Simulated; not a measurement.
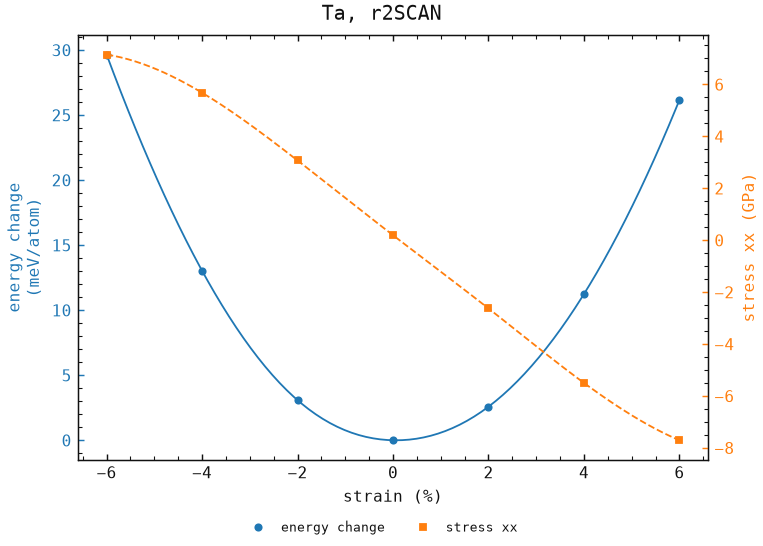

Method: energy, stress and cell of a relaxed crystal along a series of strains, atoms and what the cell freedom names relaxed within the symmetry; stress is positive in compression; plane waves with PAW datasets, Γ-centred k mesh; energies extrapolated to zero smearing. Level: r2SCAN, no spin polarisation.

```json
{"setting": "wave cutoff", "value": "500 eV"}
{"setting": "k mesh", "value": "16×16×16"}
{"setting": "occupations", "value": "Gaussian"}
{"setting": "smearing width", "value": "0.1 eV"}
{"setting": "strain kind", "value": "uniaxial along a"}
{"setting": "cell freedom", "value": "lengths b and c free, angles held"}
```

The given structure:
```yaml
crystal:
  lattice:
    - [3.30466, 0.00000, 0.00000]
    - [0.00000, 3.30466, 0.00000]
    - [0.00000, 0.00000, 3.30466]
  atoms:
    - { symbol: Ta, position: [0.00000, 0.00000, 0.00000] }
    - { symbol: Ta, position: [0.50000, 0.50000, 0.50000] }
```

Figure. Energy change and stress xx against strain for Ta, space group Im-3m (No. 229).

The energy rises on both sides of the starting structure, which is therefore the lowest of these points. The energy change is 29.65 meV/atom at strain −6 % and 26.16 meV/atom at 6 %; the lowest computed point is at strain 0 % (0.00 meV/atom). The stress xx falls from 7.15 GPa at strain −6 % to −7.71 GPa at 6 %, and changes sign near 0 %. The solid is metallic at every point.

Keep in mind: given cell holds a small stress on this mesh.

Wall-clock times with 2 atoms in the input: r2SCAN single point, 23 s; r2SCAN cell relaxation (6 runs), 2.3 to 3.1 min each. They ran on one thread of Intel Xeon Platinum 8259CL (Skylake/Cascade Lake). Launch command: `dft run input.yaml --threads 1 --pin off --max-ram 2560MiB --backend cpu --events-out ev --progress --plain --runs-dir out`. Each time covers all that its run computed. The hosts were shared, and the program was a development build.
